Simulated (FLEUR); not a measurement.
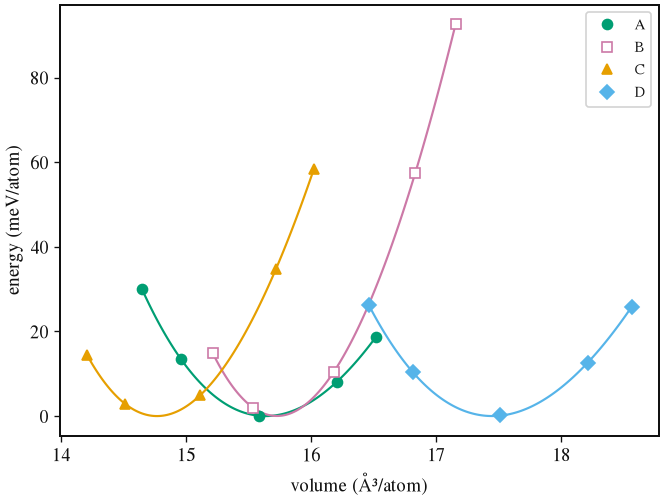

Plotted: energy against volume, with one curve for each compound, for InPd, TaRu, TiRh and ZnAu (all in space group Pm-3m (No. 221)). The labels are replaced by letters.

How it was computed, with FLEUR MaX-R8.1 (later development tree): all-electron LAPW DFT, no spin polarisation; energies at scaled volumes of the given cell, shape and fractions fixed, counted from the fit's minimum, third-order Birch-Murnaghan fit. Level: r2SCAN.

occupations Fermi–Dirac; smearing width 0.05 eV; potentials all electron.

Which letter stands for which compound?

Answer. A: ZnAu; B: TaRu; C: TiRh; D: InPd.

Caveats: spin-orbit coupling left out, heavy elements (ZnAu).
